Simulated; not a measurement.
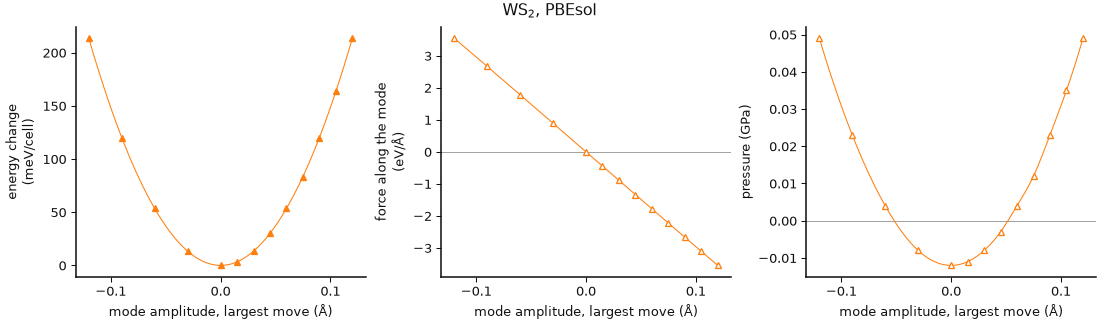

The plot gives the computed energy change, force along the mode and pressure against mode amplitude for WS₂, space group R3m (No. 160).

Structure:
```yaml
crystal:
  lattice:
    - [-3.14761, 0.00000, 0.00000]
    - [0.00000, 5.45181, 0.00000]
    - [1.57380, -0.90864, -6.37046]
  atoms:
    - { symbol: W, position: [0.50101, 0.50034, 0.00201] }
    - { symbol: W, position: [0.00101, 0.00034, 0.00201] }
    - { symbol: S, position: [0.87806, 0.62602, 0.75611] }
    - { symbol: S, position: [0.37806, 0.12602, 0.75611] }
    - { symbol: S, position: [0.12399, 0.70800, 0.24797] }
    - { symbol: S, position: [0.62399, 0.20800, 0.24797] }
```

Displacement pattern for amplitude 1 (x, y, z for each atom, in the order of the cell):
```json
{"atom": "W1", "x": "-1.00", "y": "0.00", "z": "0.00"}
{"atom": "W2", "x": "1.00", "y": "0.00", "z": "0.00"}
{"atom": "S3", "x": "-0.94", "y": "0.00", "z": "0.00"}
{"atom": "S4", "x": "0.94", "y": "0.00", "z": "0.00"}
{"atom": "S5", "x": "-0.94", "y": "0.00", "z": "0.00"}
{"atom": "S6", "x": "0.94", "y": "0.00", "z": "0.00"}
```

Calculation: a normal mode of the cell frozen into a crystal at growing amplitude, by plane-wave density functional theory with PAW datasets, free energies less that of the undisturbed cell, pressure positive in compression; scalar-relativistic. Level: PBEsol, no spin polarisation.

wave cutoff 420 eV; k mesh 10×6×10; occupations Gaussian; smearing width 0.05 eV; k shift (0, 0, 0) (mesh steps); start relaxed.

The points at mode amplitude −0.09, −0.03, 0.06 and 0.12 follow from computed ones by symmetry.

**Is the given structure stable along this path?**

Yes: the energy rises on both sides of the starting structure, which is therefore a minimum along this path.

**What does the force along the mode do across the range?**

It falls from 3.55 eV/Å at mode amplitude −0.120 Å to −3.55 eV/Å at 0.120 Å, and changes sign near 0.000 Å.

**How does the pressure vary with mode amplitude?**

It goes from 0.049 GPa at mode amplitude −0.120 Å to 0.049 GPa at 0.120 Å, not monotonically, with a low of −0.012 GPa at 0.000 Å, and changes sign near −0.050 Å and 0.051 Å.

**What does the calculation give for the harmonic force constant k (E = k x²/2 near the start)?**

29.7 eV/Å².

**What does the calculation give for the phonon wavenumber?**

130 cm⁻¹.

Timing: 9 of the runs behind this (PBEsol single point; inputs of 6 atoms) needed 16 to 25 s of wall time each (median 20 s), on 2 threads of Intel Xeon 6975P-C (Granite Rapids). Launch command: `dft run input.yaml --threads 2 --pin off --max-ram 5120MiB --backend cpu --events-out ev --progress --plain --runs-dir out`. The hosts were shared, so the times are rough. The program was a development build.
